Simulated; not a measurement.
Molecular dynamics of Mo2N (part 2 of 2)

The same run, continued: Mo2N (P1, 24 atoms in the cell); DFT PBE, scalar-relativistic, plane waves, PAW, no spin polarisation; cutoff 420 eV, 4×4×2 k-mesh, Fermi–Dirac smearing of 0.0948 eV. The structure derives from an entry of the Crystallography Open Database. It belongs to a series of runs on one base structure; here: dynamics (NVT, Langevin thermostat) at 1100 K, volume × 1.03.

Log, continued:
```
md step    54: t =   108.00 fs  T =  1040.7 K  F+E_penalty+E_count = -82370.97300133 eV  E_kin = 3.228613 eV  P_inst = 2.3300 GPa  (5 SCF iters)
iter 1 solved again at ethr=2.48e-5 eV; its pass at ethr=3.10e-3 eV (dr2=6.54e-2 eV) is discarded
SCF iter   1: F=—  HF=-82370.954389 eV  |F-HF|=—  |Δ(HF+E_count)|=         —  Δρ=3.39e-3  dr2=6.45e-2  ethr=2.48e-5  ⟨swp⟩=1.6  Hψ=12294  notcnv=0
preconditioner: auto → Kerker (q_TF=auto, 2.672 Å⁻¹)  [metal: Δε(μ)=0.016 eV  Ē_g=6.827 eV  σ=0.095 eV  W_gap=0.04  n_scr=98 (ndim 8)  ℏωp=25.0 eV  f_vac=0.000  D(μ)=14.59/eV (n_scr^D=126)]
SCF iter   2: F=—  HF=-82370.949595 eV  |F-HF|=—  |Δ(HF+E_count)|=   4.79e-3  Δρ=1.90e-3  dr2=2.13e-2  ethr=2.44e-5  ⟨swp⟩=1.0  Hψ=2544  notcnv=0
SCF iter   3: F=—  HF=-82370.947117 eV  |F-HF|=—  |Δ(HF+E_count)|=   2.48e-3  Δρ=2.82e-4  dr2=4.70e-4  ethr=8.06e-6  ⟨swp⟩=2.1  Hψ=3652  notcnv=0
SCF iter   4: F=—  HF=-82370.947059 eV  |F-HF|=—  |Δ(HF+E_count)|=   5.75e-5  Δρ=7.80e-5  dr2=4.22e-5  ethr=1.78e-7  ⟨swp⟩=2.0  Hψ=3238  notcnv=0
SCF iter   5: F=—  HF=-82370.947204 eV  |F-HF|=—  |Δ(HF+E_count)|=   1.45e-4  Δρ=2.64e-5  dr2=3.69e-6  ethr=1.60e-8  ⟨swp⟩=2.0  Hψ=3573  notcnv=0
SCF iter   6: F=—  HF=-82370.947204 eV  |F-HF|=—  |Δ(HF+E_count)|=   5.10e-7  Δρ=5.99e-6  dr2=1.67e-7  ethr=1.40e-9  ⟨swp⟩=2.0  Hψ=3645  notcnv=0
SCF iter   7: F=-82370.947204 eV  HF=-82370.947204 eV  |F-HF|=5.28e-9  |Δ(HF+E_count)|=   1.80e-8  Δρ=1.45e-6  dr2=8.30e-9  ethr=3.79e-11  ⟨swp⟩=4.0  Hψ=7550  notcnv=0
SCF 56 converged in 7 iterations: F = -82370.947204 eV  dr2 = 8.30e-9
md step    55: t =   110.00 fs  T =  1036.2 K  F+E_penalty+E_count = -82370.94720361 eV  E_kin = 3.214417 eV  P_inst = 2.3802 GPa  (7 SCF iters)
```

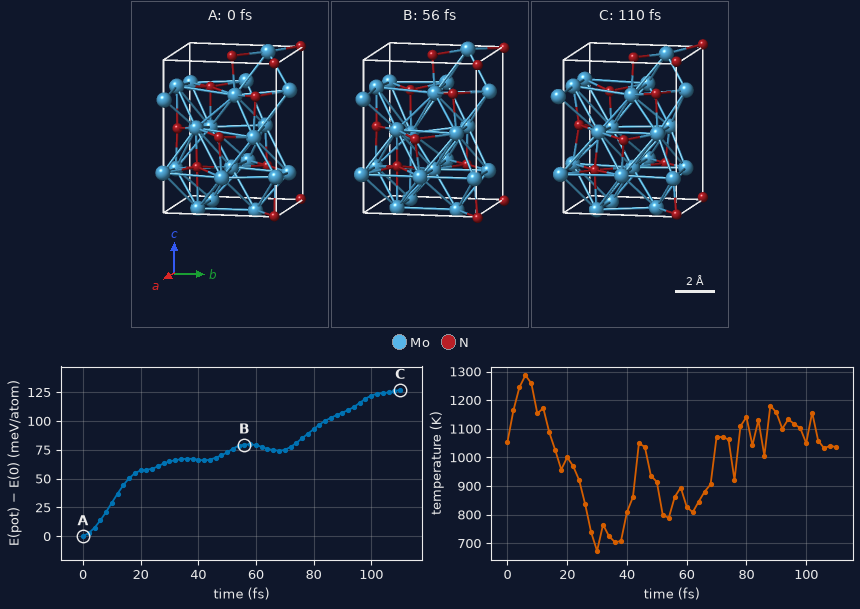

Frames of the molecular dynamics (ball-and-stick, simulation cell, seen slightly off an axis) above the curves, on which the letters mark them. The trajectory kept here has 56 frames over 110 fs. The temperature starts at 1054 K, ranges from 673 to 1287 K and averages 1027 K over the second half. The potential energy ends 127.0 meV/atom above its first value. With the common drift removed, the root-mean-square displacement is 0.26 Å, and Mo1 has moved furthest (0.43 Å).

```
SCF converged after 7 iterations
Free energy (F): -82370.947204 eV
Harris-Foulkes:  -82370.947204 eV  (|F-HF|=5.28e-9)
Internal energy: -82370.516694 eV  (E = F + TS)
E sigma→0 (E₀):  -82370.731949 eV
Entropy (-TS):   -0.430509 eV (-17.938 meV/atom)
Fermi energy:    19.906105 eV
--- Per-component energies (eV) ---
  E_band       = -855.837516
  E_kinetic    = 8120.856130
  E_local      = -14616.580442  (includes V_loc(G=0)·N_el)
  E_nonlocal   = 2650.127619
  E_hartree    = 4861.535673
  E_xc         = -3418.753618
  E_vxc        = -4279.300474  (∫ρ·V_xc dr)
  E_paw        = -52237.723689  (= ΣΔE_a)
  E_vpaw       = -2454.013355  (= ΣTr[D̂ρ^β])
  E_aug_tail   = 0.001492  (compensation charges beyond the density's cutoff)
  E_ewald      = -27729.979859
  E_smearing   = -0.430509  (= −TS)
  E_closure    = -0.000000  (closes the sum)
  Σ components = -82370.947204   (vs F -82370.947204, Δ=0.00e0)
--- Forces (eV/Å), atoms counted from 1 ---
  atom   1  Mo     2.08431552    -1.97121414     0.43746862
  atom   2  Mo    -0.19272338    -0.29862835     0.47846888
  atom   3  Mo    -0.47205848    -1.98521858     0.99997857
  atom   4  Mo    -1.61837682    -2.77649469     0.67598987
  atom   5  Mo    -1.02214005     0.25710430     1.49326466
  atom   6  Mo    -0.04354275    -0.70753616     0.36211023
  atom   7  Mo     0.51508673     0.80367640     0.34438977
  atom   8  Mo    -1.43835113     1.51333241    -1.62702396
  atom   9  Mo    -0.22315010     0.05292311     0.44692097
  atom  10  Mo     0.22911621     0.41900738    -0.00481347
  atom  11  Mo     0.32449219     0.85019634     0.95326326
  atom  12  Mo     0.21248856     2.88187696    -0.42485864
  atom  13  Mo    -0.94268100    -0.71377729    -3.11631703
  atom  14  Mo    -0.99757045    -1.75590722    -0.31449763
  atom  15  Mo     0.27328630     0.18225259     0.05526658
  atom  16  Mo     1.35838779    -0.06816313    -0.24929308
  atom  17  N     -0.70566366     1.90993267     2.62721441
  atom  18  N     -0.04409601     0.30604932     1.03551500
  atom  19  N      1.43063851    -0.06298046    -1.44180122
  atom  20  N      1.52225325    -0.41073355    -1.27959134
  atom  21  N     -0.79838188     0.22144221     0.49787505
  atom  22  N     -0.54452174    -0.42001869    -3.08809681
  atom  23  N      0.55005086    -0.08787522     0.75541517
  atom  24  N      0.54314685     1.86075928     0.38315674
  max |Σ_I F_I| component: 5.50e-6 eV/Å
--- Stress (GPa, compression-positive) ---
       -2.754208       0.131220      -0.050439
        0.131220       0.831450       1.267907
       -0.050439       1.267907       5.621415
  P = ⅓ Tr σ = 1.2329 GPa (12.329 kbar)
--- MD trajectory: 55 steps, t = 0.0 → 110.0 fs ---
  final state: T = 1036.2 K   F+E_penalty+E_count = -82370.94720361 eV   E_kin = 3.214417 eV
```

Trajectory as extended XYZ (Å, eV, eV/Å), 4 of the 56 frames kept, from step=0 to step=55:
```
24
Lattice="4.2956 -4.2956 0.0000 -4.2956 -4.2956 0.0000 0.0000 0.0000 -8.1089" Properties=species:S:1:pos:R:3:forces:R:3 step=0 time_fs=0.0 energy=-82373.99584 temperature=1054.2 pressure_GPa=-5.88
Mo   -2.2279   -2.2008   -1.9677    0.4101   0.4595  -0.4934
Mo   -0.1321   -4.2839   -5.8766    0.8256  -0.1738  -1.0086
Mo   -2.0789   -6.4736   -1.8966   -0.5287   0.5476  -0.5253
Mo   -4.3100   -4.3452   -5.9931    0.3924   1.0727  -0.4046
Mo   -0.0377   -1.9881   -3.8979    0.7465  -0.9368  -0.4991
Mo    2.1824   -4.3140   -8.1788    0.0488   0.1840  -0.1489
Mo    0.0189   -6.3683   -3.9244   -0.3344  -0.5274  -0.8364
Mo   -2.1769   -4.2652   -8.0206    0.7717  -0.5617  -0.3278
Mo    0.0428   -2.2590   -0.0927    0.0365   1.3457   0.3586
Mo    2.2511   -4.2389   -4.3300   -0.4559  -0.5102   0.5392
Mo   -0.0655   -6.4231   -0.0635    0.7625   0.0252  -0.3152
Mo   -2.0365   -4.2078   -4.1264   -1.0347  -0.9661   0.1567
Mo   -0.0045    0.0557   -2.1046    0.0874  -0.0799   0.0926
Mo    2.1332   -2.1376   -6.2582    0.4208   0.2594   0.7941
Mo    0.0765   -4.2671   -2.0788   -0.0527  -0.5351   0.7172
Mo   -2.0769   -2.2430   -6.2193   -0.8293   0.4626   0.1919
N     0.0884    0.0511   -0.0370   -0.8662  -0.7153   0.5953
N     2.1163   -2.1841   -4.0324    0.2860   0.9010  -0.4071
N     0.0791   -4.3147    0.1196   -0.1976   0.0059  -0.6384
N     2.1528   -6.3731   -4.1095   -0.1102  -0.2575   0.3316
N     2.2202   -4.3032   -2.2705   -0.5143  -0.1103   1.1788
N     0.0572   -2.1465   -6.0570   -0.6349  -0.4447   0.0530
N    -2.0925   -4.3329   -1.9979    0.0143   0.1572  -0.1614
N    -0.0363   -6.4651   -6.0999    0.7560   0.3979   0.7573
24
Lattice="4.2956 -4.2956 0.0000 -4.2956 -4.2956 0.0000 0.0000 0.0000 -8.1089" Properties=species:S:1:pos:R:3:forces:R:3 step=18 time_fs=36.0 energy=-82372.38140 temperature=703.9 pressure_GPa=-2.03
Mo   -2.2433   -1.9772   -2.0028   -0.3700  -1.2885   0.3391
Mo   -0.2035   -4.2147   -5.9473    1.9928  -0.9146  -0.1000
Mo   -2.1389   -6.3821   -1.9196    0.8669  -0.6891  -1.1447
Mo   -4.2764   -4.3698   -6.0665    0.4020   0.1436   1.8956
Mo    0.1513   -2.0474   -3.6240   -1.3847  -0.6882  -2.8643
Mo    2.2170   -4.2648   -8.2448   -1.1600   0.4794   1.3390
Mo   -0.0141   -6.5084   -4.0977    0.6742   0.4814   1.0495
Mo   -2.1027   -4.3621   -8.1830   -0.4686   0.5302   1.3819
Mo    0.0723   -2.1150   -0.1893   -0.2138  -0.0290   1.5929
Mo    2.3424   -4.3341   -4.3652   -0.8252   0.0471   1.4866
Mo   -0.1237   -6.4010   -0.0942    1.2151   0.2964   1.1003
Mo   -2.0849   -4.2685   -4.0974   -0.5311   0.1434  -1.7400
Mo    0.0333    0.0396   -1.9974    0.0580   0.5505  -0.8689
Mo    2.1492   -2.2046   -6.2178    0.7456   0.7064  -0.2290
Mo   -0.0762   -4.3443   -2.0198    1.8502   0.4337  -0.4516
Mo   -2.0053   -2.3016   -6.2446   -1.7379   1.2350   0.5990
N    -0.0573    0.0615    0.0929    0.7387   0.1865  -1.4354
N     2.2456   -2.1036   -4.1528   -0.9832  -0.7724   1.1401
N    -0.0069   -4.1424    0.0547    0.0812  -1.0923  -0.3664
N     2.1842   -6.4298   -4.0647    0.7917   0.5387  -0.6997
N     2.3010   -4.1947   -2.1961   -1.0893   0.3427  -0.4496
N     0.1180   -2.1740   -5.8760   -0.6734   0.5504  -0.7419
N    -2.1057   -4.1017   -2.0957    0.0090  -0.6480   0.6438
N     0.0945   -6.3443   -6.0794    0.0118  -0.5432  -1.4765
24
Lattice="4.2956 -4.2956 0.0000 -4.2956 -4.2956 0.0000 0.0000 0.0000 -8.1089" Properties=species:S:1:pos:R:3:forces:R:3 step=37 time_fs=74.0 energy=-82372.05276 temperature=1062.7 pressure_GPa=0.40
Mo   -2.3804   -1.9389   -1.9851    1.1875  -1.2992  -1.0311
Mo   -0.1500   -4.1730   -6.0476    1.1957  -1.6097   0.5017
Mo   -2.1410   -6.3169   -2.1157    0.5358  -0.3109   1.5629
Mo   -4.1506   -4.2711   -6.1402   -0.5990  -1.3142   1.1566
Mo    0.0130   -2.1974   -3.6889    0.0889   1.3046  -2.6241
Mo    2.1526   -4.2269   -8.2493    0.2259   0.0744   0.6196
Mo   -0.0209   -6.5723   -4.2248    0.2832   0.8884   1.1158
Mo   -1.9996   -4.4141   -8.1862   -1.4010   0.6045   1.8046
Mo    0.0965   -2.0993   -0.1274   -0.7330   0.5428   0.3754
Mo    2.2739   -4.4083   -4.2415   -0.1001   0.7688  -0.2358
Mo   -0.1357   -6.4402   -0.2019    0.6016   0.7312   0.1425
Mo   -2.1172   -4.3676   -4.1318    0.0088   0.5420  -0.4718
Mo    0.0293    0.2913   -2.0576   -0.5100  -1.8086  -1.4148
Mo    2.2199   -2.1507   -6.2667   -0.3512   0.3580   0.3350
Mo   -0.0218   -4.1867   -1.9854   -0.0499  -0.2588  -1.6832
Mo   -2.1506   -2.2644   -6.1604    0.3985   0.5861  -1.0236
N    -0.0506    0.0744   -0.0268    1.0570  -1.5174  -0.3367
N     2.1505   -2.2886   -4.1516    0.2276   0.6562  -0.8735
N     0.1184   -4.4186    0.0092   -0.9430   1.4993   1.1930
N     2.3436   -6.5142   -4.1504   -1.2570  -0.1727   0.9339
N     1.9753   -4.0604   -2.2380    1.5082  -1.1201   0.6100
N     0.1616   -2.2004   -6.0481   -0.8807   1.1460   0.0610
N    -2.1858   -4.0745   -2.0192   -0.5308   0.1763  -1.3922
N     0.0912   -6.3966   -6.3043    0.0371  -0.4672   0.6747
24
Lattice="4.2956 -4.2956 0.0000 -4.2956 -4.2956 0.0000 0.0000 0.0000 -8.1089" Properties=species:S:1:pos:R:3:forces:R:3 step=55 time_fs=110.0 energy=-82370.94720 temperature=1036.2 pressure_GPa=2.38
Mo   -2.4915   -1.8420   -2.0885    2.0843  -1.9712   0.4375
Mo    0.0273   -4.2464   -5.9676   -0.1927  -0.2986   0.4785
Mo   -2.0882   -6.2256   -2.2001   -0.4721  -1.9852   1.0000
Mo   -4.0483   -4.2466   -6.2590   -1.6184  -2.7765   0.6760
Mo   -0.0369   -2.1553   -3.9896   -1.0221   0.2571   1.4933
Mo    2.1347   -4.1592   -8.1572   -0.0435  -0.7075   0.3621
Mo   -0.0954   -6.6253   -4.2180    0.5151   0.8037   0.3444
Mo   -1.9900   -4.4548   -8.0224   -1.4384   1.5133  -1.6270
Mo   -0.0016   -2.1839   -0.0456   -0.2231   0.0529   0.4469
Mo    2.1338   -4.3723   -4.1968    0.2291   0.4190  -0.0048
Mo   -0.1053   -6.5083   -0.2862    0.3245   0.8502   0.9533
Mo   -2.1501   -4.5399   -4.1776    0.2125   2.8819  -0.4249
Mo    0.0490    0.1554   -2.0963   -0.9427  -0.7138  -3.1163
Mo    2.2250   -1.9920   -6.3279   -0.9976  -1.7559  -0.3145
Mo   -0.0791   -4.1768   -2.1157    0.2733   0.1823   0.0553
Mo   -2.2646   -2.1529   -6.1295    1.3584  -0.0682  -0.2493
N     0.1001   -0.2377   -0.2452   -0.7057   1.9099   2.6272
N     2.0450   -2.3005   -4.2935   -0.0441   0.3060   1.0355
N    -0.0142   -4.3828    0.1305    1.4306  -0.0630  -1.4418
N     1.9295   -6.5158   -4.0259    1.5223  -0.4107  -1.2796
N     2.2151   -4.1096   -2.1500   -0.7984   0.2214   0.4979
N     0.0663   -2.1414   -5.9007   -0.5445  -0.4200  -3.0881
N    -2.1740   -4.0690   -2.1574    0.5501  -0.0879   0.7554
N    -0.0346   -6.5874   -6.3450    0.5431   1.8608   0.3832
```

This output came from the following input.

Input:
```yaml
crystal:
  lattice:
    - [4.2955571255, -4.2955571255, 0.0]
    - [-4.2955571255, -4.2955571255, 0.0]
    - [0.0, 0.0, -8.108910404]
  atoms:
    - { symbol: Mo, position: [-0.0031531812, 0.5154922032, 0.2426642667] }
    - { symbol: Mo, position: [0.4832654015, 0.5140294919, 0.7247143131] }
    - { symbol: Mo, position: [0.5115320472, 0.9955025892, 0.233894175] }
    - { symbol: Mo, position: [0.0041066572, 1.0074579382, 0.7390773471] }
    - { symbol: Mo, position: [0.2270256347, 0.2358008964, 0.4806984958] }
    - { symbol: Mo, position: [0.7561810384, 0.248109666, 1.008619501] }
    - { symbol: Mo, position: [0.7434680739, 0.7390724295, 0.4839573911] }
    - { symbol: Mo, position: [0.2430778465, 0.7498630435, 0.9891056319] }
    - { symbol: Mo, position: [0.2679346207, 0.257959781, 0.0114358703] }
    - { symbol: Mo, position: [0.7554283611, 0.2313822079, 0.5339848757] }
    - { symbol: Mo, position: [0.7400192229, 0.7552777592, 0.0078369246] }
    - { symbol: Mo, position: [0.2527442754, 0.7268276073, 0.5088774638] }
    - { symbol: Mo, position: [-0.0070063586, -0.0059600687, 0.2595447866] }
    - { symbol: Mo, position: [0.4971258523, 0.0005147945, 0.7717650146] }
    - { symbol: Mo, position: [0.5055977089, 0.4877874307, 0.256360633] }
    - { symbol: Mo, position: [0.0193335968, 0.5028373558, 0.7669765234] }
    - { symbol: "N", position: [0.0043512413, -0.0162384432, 0.0045666333] }
    - { symbol: "N", position: [0.5005662074, 0.0078847999, 0.4972820192] }
    - { symbol: "N", position: [0.5114404119, 0.4930187084, -0.0147528101] }
    - { symbol: "N", position: [0.9924030725, 0.4912376304, 0.5067921089] }
    - { symbol: "N", position: [0.7593193297, 0.2424667822, 0.2800002339] }
    - { symbol: "N", position: [0.2565096455, 0.243200242, 0.7469524387] }
    - { symbol: "N", position: [0.260781524, 0.7479057779, 0.2463800061] }
    - { symbol: "N", position: [0.74830006, 0.7567582575, 0.7522469361] }
basis:
  ecutwfc: 420
kpoints:
  mp_grid: { grid: [4, 4, 2], shift: [0.5, 0.5, 0.5] }
hamiltonian:
  xc: pbe
scf:
  occupations: { method: fermi_dirac, width: 0.0948 }
  lower_state_search: "off"
  convergence: { dr2_threshold: 1.0e-07 }
output:
  forces: true
  stress: true
md:
  timestep: 2.0
  n_steps: 55
  ensemble: nvt_langevin
  temperature: 1100.0
  initial_velocities: maxwell_boltzmann
  seed: 67837
  friction: 0.02
```

Launch command:
```bash
dft run input.yaml --threads 4 --pin off --max-ram 9216MiB --backend cpu --events-out ev --progress --plain --runs-dir out
```

Key numbers:

| quantity | value |
| --- | --- |
| outcome | finished |
| mean temperature over the second half | 1027 K |
| trajectory | 55 steps, 110 fs |
| ensemble | nvt_langevin |
| temperature in the input | 1100.0 K |
| time step | 2.0 fs |
| space group of the start (tolerance 0.01 Å) | P1 (1) |
| electrons treated | 264 |
| potential energy (free energy of the electrons) (last step) | −82370.9472 eV |
| Fermi energy (last step) | 19.906 eV |
| pressure (without the kinetic term) (last step) | 1.23 GPa |
| largest force (length of the vector) (last step) | 3.333 eV/Å |
| hardware | 4 threads of Arm Neoverse V2, 24 GiB of memory available, shared host |
| wall time | 18 min (CPU time 71 min) |
| peak memory | 1.8 GiB |

Warnings of the run: the SCF threshold is looser than advised for the printed stress. So short a trajectory is not equilibrated. The logged temperature at the start can lie below the typed one, since it is counted over all degrees of freedom.
